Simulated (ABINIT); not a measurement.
Run report: CoO, projected density-of-states run (part 2 of 3)

The same run, continued: CoO (R3m, 2 atoms in the cell); Kohn-Sham DFT of a periodic cell, LDA, DFT+U, JTH PAW PBE v2.0, spin-polarised (ABINIT 10.8.3); cutoff 707.5 eV, 6×6×6 k-mesh, fermi-dirac of 0.05 eV, collinear spins. The structure derives from a Materials Project entry.

Geometry of the input (Å; fractional positions):
```
1.6022  0.9250  2.5665
-1.6022  0.9250  2.5665
0.0000  -1.8501  2.5665
Co 0.9990  0.9990  0.9990
O  0.7510  0.7510  0.7510
```

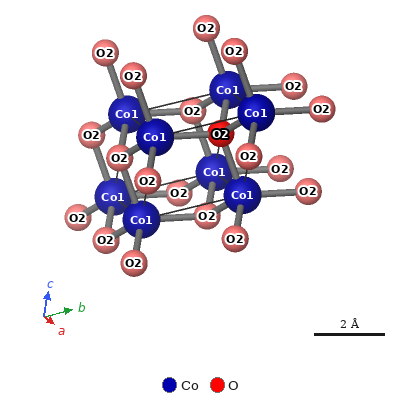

Figure 1. The structure as given in the input (ball-and-stick view of the cell of the calculation, seen slightly off an axis; neighbours outside the cell are drawn fainter; atoms are numbered from 1 in the order of the input).

Log, continued:
```
                       1.000000  1.000000  1.000000  1.000000  1.000000  0.000000
                       0.000000  0.000000  0.000000  0.000000  0.000000  0.000000
                       0.000000  0.000000
                       1.000000  1.000000  1.000000  1.000000  1.000000  1.000000
                       1.000000  1.000000  1.000000  1.000000  1.000000  0.000000
                       0.000000  0.000000  0.000000  0.000000  0.000000  0.000000
                       0.000000  0.000000
                       1.000000  1.000000  1.000000  1.000000  1.000000  1.000000
                       1.000000  1.000000  1.000000  1.000000  1.000000  0.000000
                       0.000000  0.000000  0.000000  0.000000  0.000000  0.000000
                       0.000000  0.000000
                       1.000000  1.000000  1.000000  1.000000  1.000000  1.000000
                       1.000000  1.000000  1.000000  1.000000  1.000000  0.000000
                       0.000000  0.000000  0.000000  0.000000  0.000000  0.000000
                       0.000000  0.000000
                       1.000000  1.000000  1.000000  1.000000  1.000000  1.000000
                       1.000000  1.000000  1.000000  1.000000  1.000000  0.000000
                       0.000000  0.000000  0.000000  0.000000  0.000000  0.000000
                       0.000000  0.000000
                       1.000000  1.000000  1.000000  1.000000  1.000000  1.000000
                       1.000000  1.000000  1.000000  1.000000  1.000000  0.000000
                       0.000000  0.000000  0.000000  0.000000  0.000000  0.000000
                       0.000000  0.000000
                       1.000000  1.000000  1.000000  1.000000  1.000000  1.000000
                       1.000000  1.000000  1.000000  1.000000  1.000000  0.000000
                       0.000000  0.000000  0.000000  0.000000  0.000000  0.000000
                       0.000000  0.000000
                       1.000000  1.000000  1.000000  1.000000  1.000000  1.000000
                       1.000000  1.000000  1.000000  1.000000  1.000000  0.000000
                       0.000000  0.000000  0.000000  0.000000  0.000000  0.000000
                       0.000000  0.000000
                       1.000000  1.000000  1.000000  1.000000  1.000000  1.000000
                       1.000000  1.000000  1.000000  1.000000  1.000000  0.000000
                       0.000000  0.000000  0.000000  0.000000  0.000000  0.000000
                       0.000000  0.000000
                       1.000000  1.000000  1.000000  1.000000  1.000000  1.000000
                       1.000000  1.000000  1.000000  1.000000  1.000000  0.000000
                       0.000000  0.000000  0.000000  0.000000  0.000000  0.000000
                       0.000000  0.000000
                       1.000000  1.000000  1.000000  1.000000  1.000000  1.000000
                       1.000000  1.000000  1.000000  1.000000  1.000000  0.000000
                       0.000000  0.000000  0.000000  0.000000  0.000000  0.000000
                       0.000000  0.000000
                       1.000000  1.000000  1.000000  1.000000  1.000000  1.000000
                       1.000000  1.000000  1.000000  1.000000  1.000000  0.000000
                       0.000000  0.000000  0.000000  0.000000  0.000000  0.000000
                       0.000000  0.000000
                       1.000000  1.000000  1.000000  1.000000  1.000000  1.000000
                       1.000000  1.000000  1.000000  1.000000  1.000000  0.000000
                       0.000000  0.000000  0.000000  0.000000  0.000000  0.000000
                       0.000000  0.000000
                       1.000000  1.000000  1.000000  1.000000  1.000000  1.000000
                       1.000000  1.000000  1.000000  1.000000  1.000000  0.000000
                       0.000000  0.000000  0.000000  0.000000  0.000000  0.000000
                       0.000000  0.000000
                       1.000000  1.000000  1.000000  1.000000  1.000000  1.000000
                       1.000000  1.000000  1.000000  1.000000  1.000000  0.000000
                       0.000000  0.000000  0.000000  0.000000  0.000000  0.000000
                       0.000000  0.000000
                       1.000000  1.000000  1.000000  1.000000  1.000000  1.000000
                       1.000000  1.000000  1.000000  1.000000  1.000000  0.000000
                       0.000000  0.000000  0.000000  0.000000  0.000000  0.000000
                       0.000000  0.000000
                       prtocc : prtvol=0, do not print more k-points.
           occopt           3
        pawecutdg      4.80000000E+01 Hartree
           prtdos1          0
           prtdos2          3
        prtebands           0
           prteig           0
            prtwf           0
            rprim      5.0642377960E-01  2.9238390550E-01  8.1120071950E-01
                      -5.0642377960E-01  2.9238390550E-01  8.1120071950E-01
                       0.0000000000E+00 -5.8476781090E-01  8.1120071950E-01
          spgroup         160
           spinat      0.0000000000E+00  0.0000000000E+00  2.0000000000E+00
                       0.0000000000E+00  0.0000000000E+00  0.0000000000E+00
           tolvrs1     1.00000000E-09
           tolvrs2     0.00000000E+00
           tolwfr1     0.00000000E+00
           tolwfr2     1.00000000E-10
           tsmear      1.83746611E-03 Hartree
            typat      1  2
            upawu      1.46997289E-01  0.00000000E+00 Hartree
          usepawu           1
           useylm           1
                       outvars : Printing only first  50 k-points.
           xangst      1.8318452360E-17  3.1605615799E-10  7.6915463348E+00
                      -1.0542078397E-17  2.3760758258E-10  5.7824208344E+00
            xcart      3.4616858011E-17  5.9725957901E-10  1.4534916058E+01
                      -1.9921640969E-17  4.4901325651E-10  1.0927191722E+01
             xred      9.9897832000E-01  9.9897832000E-01  9.9897832000E-01
                       7.5102103000E-01  7.5102103000E-01  7.5102103000E-01
            znucl       27.00000    8.00000

================================================================================

 chkinp: Checking input parameters for consistency, jdtset=   1.

 chkinp: Checking input parameters for consistency, jdtset=   2.

================================================================================
== DATASET  1 ==================================================================

--- !DatasetInfo
iteration_state: {dtset: 1, }
dimensions: {natom: 2, nkpt: 32, mband: 16, nsppol: 2, nspinor: 1, nspden: 2, mpw: 983, }
cutoff_energies: {ecut:  26.0, pawecutdg:  48.0, }
electrons: {nelect:   2.30000000E+01, charge:   0.00000000E+00, occopt:   3.00000000E+00, tsmear:   1.83746611E-03, }
meta: {optdriver: 0, ionmov: 0, optcell: 0, iscf: 17, paral_kgb: 0, }
...

 Exchange-correlation functional for the present dataset will be:
  LDA: Perdew-Wang 92 LSD fit to Ceperley-Alder data - ixc=7
  J.P.Perdew and Y.Wang, PRB 45, 13244 (1992)

 Real(R)+Recip(G) space primitive vectors, cartesian coordinates (Bohr,Bohr^-1):
 R(1)=  3.0277567  1.7480761  4.8499271  G(1)=  0.1651388  0.0953429  0.0687296
 R(2)= -3.0277567  1.7480761  4.8499271  G(2)= -0.1651388  0.0953429  0.0687296
 R(3)=  0.0000000 -3.4961523  4.8499271  G(3)=  0.0000000 -0.1906858  0.0687296
 Unit cell volume ucvol=  1.5401669E+02 bohr^3
 Angles (23,13,12)=  6.08518234E+01  6.08518234E+01  6.08518234E+01 degrees

 Coarse grid specifications (used for wave-functions):

 getcut: wavevector=  0.0000  0.0000  0.0000  ngfft=  30  30  30
         ecut(hartree)=     26.000   => boxcut(ratio)=   2.18696

 Fine grid specifications (used for densities):

 getcut: wavevector=  0.0000  0.0000  0.0000  ngfft=  40  40  40
         ecut(hartree)=     48.000   => boxcut(ratio)=   2.14555

--- Pseudopotential description ------------------------------------------------
- pspini: atom type   1  psp file is ./Co.GGA_PBE-JTH.xml
 Pseudopotential format is: paw10
 basis_size (lnmax)=  6 (lmn_size= 18), orbitals=   0   0   1   1   2   2
 Spheres core radius: rc_sph= 2.10903434
 Shapefunction is SIN type: shapef(r)=[sin(pi*r/rshp)/(pi*r/rshp)]**2
 Radius for shape functions =  1.60384542
 Compensation charge density is not taken into account in XC energy/potential

- pspini: atom type   2  psp file is ./O.GGA_PBE-JTH.xml
 Pseudopotential format is: paw10
 basis_size (lnmax)=  4 (lmn_size=  8), orbitals=   0   0   1   1
 Spheres core radius: rc_sph= 1.41465230
 Shapefunction is SIN type: shapef(r)=[sin(pi*r/rshp)/(pi*r/rshp)]**2
 Radius for shape functions =  1.20231231
 Compensation charge density is not taken into account in XC energy/potential

   4.53385745E+02                                ecore*ucvol(ha*bohr**3)
--------------------------------------------------------------------------------

 ******************************************
 DFT+U Method used: FLL
 ******************************************

================================================================================

--- !BeginCycle
iteration_state: {dtset: 1, }
solver: {iscf: 17, nstep: 100, nline: 4, wfoptalg: 10, }
tolerances: {tolvrs: 1.00E-09, }
...

     iter   Etot(hartree)      deltaE(h)  residm     nres2   difmagsph maxmagsph
 ETOT  1  -159.01834607917    -1.590E+02 3.073E+01 4.366E+01 9.928E-01 9.928E-01
 ETOT  2  -162.49953429002    -3.481E+00 2.166E-01 3.426E+01 1.250E+00 2.243E+00
 ETOT  3  -162.49901276838     5.215E-04 1.775E-01 1.691E+01 4.662E-02 2.232E+00
 ETOT  4  -162.51314442818    -1.413E-02 3.874E-01 1.270E+01 2.234E-01 2.455E+00
 ETOT  5  -162.51402021570    -8.758E-04 8.341E-02 1.203E+01 1.459E-02 2.457E+00
 ETOT  6  -162.51544652426    -1.426E-03 1.228E-03 1.480E+01 1.502E-02 2.466E+00
 ETOT  7  -162.51212037280     3.326E-03 1.183E-03 1.084E+01 3.819E-02 2.460E+00
 ETOT  8  -162.47887035862     3.325E-02 5.895E-03 1.956E+01 2.136E-01 2.501E+00
 ETOT  9  -162.51644180017    -3.757E-02 4.541E-02 1.652E+01 6.948E-02 2.464E+00
 ETOT 10  -162.50778911047     8.653E-03 3.608E-02 1.193E+01 3.652E-01 2.697E+00
 ETOT 11  -162.51236106364    -4.572E-03 1.196E-03 1.316E+01 1.323E-02 2.698E+00
 ETOT 12  -162.51321229076    -8.512E-04 9.004E-04 1.581E+01 1.327E-02 2.705E+00
 ETOT 13  -162.51390565929    -6.934E-04 3.329E-03 3.450E+00 1.408E-01 2.649E+00
 ETOT 14  -162.50309623752     1.081E-02 9.603E-04 5.140E+00 1.260E-02 2.646E+00
 ETOT 15  -162.53291767284    -2.982E-02 1.227E-02 7.891E-01 4.366E-02 2.629E+00
 ETOT 16  -162.53611059584    -3.193E-03 2.691E-03 6.957E-02 2.741E-02 2.636E+00
 ETOT 17  -162.53646113181    -3.505E-04 4.258E-04 4.888E-02 2.088E-03 2.634E+00
 ETOT 18  -162.53643624913     2.488E-05 4.327E-04 3.180E-03 7.667E-04 2.634E+00
 ETOT 19  -162.53643927670    -3.028E-06 1.126E-04 9.499E-04 1.461E-03 2.633E+00
 ETOT 20  -162.53643876405     5.126E-07 7.987E-05 2.303E-04 3.647E-04 2.633E+00
 ETOT 21  -162.53643886635    -1.023E-07 4.203E-05 1.915E-05 2.110E-04 2.634E+00
 ETOT 22  -162.53643887094    -4.590E-09 1.839E-05 3.761E-06 2.073E-04 2.634E+00
 ETOT 23  -162.53643887307    -2.137E-09 1.933E-05 1.358E-07 2.998E-05 2.634E+00
 ETOT 24  -162.53643887491    -1.835E-09 1.105E-05 2.530E-07 2.415E-05 2.634E+00
 ETOT 25  -162.53643887494    -2.970E-11 8.891E-06 2.983E-08 3.450E-06 2.634E+00
 ETOT 26  -162.53643887509    -1.563E-10 3.013E-06 9.957E-09 1.879E-06 2.634E+00
 ETOT 27  -162.53643887514    -4.903E-11 4.173E-06 3.485E-09 2.375E-06 2.634E+00
 ETOT 28  -162.53643887516    -1.947E-11 1.222E-06 2.761E-09 1.359E-06 2.634E+00
 ETOT 29  -162.53643887517    -4.349E-12 1.972E-06 1.175E-09 3.686E-07 2.634E+00
 ETOT 30  -162.53643887517    -8.527E-14 5.808E-07 2.873E-10 4.052E-07 2.634E+00

 At SCF step   30       nres2   =  2.87E-10 < tolvrs=  1.00E-09 =>converged.

 Cartesian components of stress tensor (hartree/bohr^3)
  sigma(1 1)=  6.39039506E-05  sigma(3 2)= -7.88013003E-13
  sigma(2 2)=  6.39039518E-05  sigma(3 1)=  0.00000000E+00
  sigma(3 3)= -1.75307515E-04  sigma(2 1)=  0.00000000E+00

--- !ResultsGS
iteration_state: {dtset: 1, }
comment   : Summary of ground state results
lattice_vectors:
- [  3.0277567,   1.7480761,   4.8499271, ]
- [ -3.0277567,   1.7480761,   4.8499271, ]
- [  0.0000000,  -3.4961523,   4.8499271, ]
lattice_lengths: [   5.97870,    5.97870,    5.97870, ]
lattice_angles: [ 60.852,  60.852,  60.852, ] # degrees, (23, 13, 12)
lattice_volume:   1.5401669E+02
convergence: {deltae: -8.527E-14, res2:  2.873E-10, residm:  5.808E-07, diffor: null, }
etotal    :  -1.62536439E+02
entropy   :   0.00000000E+00
fermie    :   2.80823097E-01
cartesian_stress_tensor: # hartree/bohr^3
- [  6.39039506E-05,   0.00000000E+00,   0.00000000E+00, ]
- [  0.00000000E+00,   6.39039518E-05,  -7.88013003E-13, ]
- [  0.00000000E+00,  -7.88013003E-13,  -1.75307515E-04, ]
pressure_GPa:   4.6583E-01
xred      :
- [  9.9898E-01,   9.9898E-01,   9.9898E-01, Co]
- [  7.5102E-01,   7.5102E-01,   7.5102E-01,  O]
cartesian_forces: # hartree/bohr
- [  3.52985611E-19,  -4.16928700E-21,   7.56291668E-03, ]
- [ -3.52985611E-19,   4.16928700E-21,  -7.56291668E-03, ]
force_length_stats: {min:   7.56291668E-03, max:   7.56291668E-03, mean:   7.56291668E-03, }
...

 Integrated electronic and magnetization densities in atomic spheres:
 ------------------------------------------------------------------------------------------------------------
 Radius=ratsph(iatom), smearing ratsm=  0.0000. Diff(up-dn)=approximate z local magnetic moment.
    Atom    Radius    up_density   dn_density  Total(up+dn)  Diff(up-dn)
    1 Co   2.10903     9.017687     6.383934     15.401621     2.633753
    2  O   1.41465     2.381680     2.175536      4.557215     0.206144
 ------------------------------------------------------------------------------------------------------------
  Sum:                11.399367     8.559469     19.958836     2.839897
 Total magnetization (from the atomic spheres):                2.839897
 Total magnetization (exact up - dn):                          2.999537

 ---------- DFT+U DATA ---------------------------------------------------

 ====== For Atom     1, occupations for correlated orbitals. lpawu =   2

 Atom   1. Occ. for lpawu and for spin  1 =   4.73275
 Atom   1. Occ. for lpawu and for spin  2 =   2.12786
 => On atom   1,  local Mag. for lpawu is       -2.604891

 == Occupation matrix for correlated orbitals:

 Occupation matrix for spin  1
     0.94643    0.00000    0.00000    0.00403    0.00000
     0.00000    0.94557    0.00000    0.00000    0.00403
     0.00000    0.00000    0.94874    0.00000    0.00000
     0.00403    0.00000    0.00000    0.94557    0.00000
     0.00000    0.00403    0.00000    0.00000    0.94643

 Occupation matrix for spin  2
     0.38333    0.00000    0.00000   -0.38435    0.00000
     0.00000    0.62588    0.00000    0.00000   -0.38435
     0.00000    0.00000    0.10943    0.00000    0.00000
    -0.38435    0.00000    0.00000    0.62588    0.00000
     0.00000   -0.38435    0.00000    0.00000    0.38333

================================================================================

 ----iterations are completed or convergence reached----

 Mean square residual over all n,k,spin=   89.176E-11; max=  58.082E-08
 reduced coordinates (array xred) for    2 atoms
       0.998978320000      0.998978320000      0.998978320000
       0.751021030000      0.751021030000      0.751021030000
 rms dE/dt=  3.6683E-02; max dE/dt=  3.6199E-02; dE/dt below (all hartree)
    1      -0.037160452495     -0.037160452495     -0.037160452495
    2       0.036198736523      0.036198736523      0.036198736523

 cartesian coordinates (angstrom) at end:
    1      0.00000000000000     0.00000000031606     7.69154633482102
    2     -0.00000000000000     0.00000000023761     5.78242083438808

 cartesian forces (hartree/bohr) at end:
    1      0.00000000000000    -0.00000000000000     0.00756291668064
    2     -0.00000000000000     0.00000000000000    -0.00756291668064
 frms,max,avg= 4.3664520E-03 7.5629167E-03   0.000E+00  0.000E+00  9.915E-05 h/b
```

Hardware: one thread of Arm Neoverse V1. Launch command: `abinit run.abi > log 2>&1`.
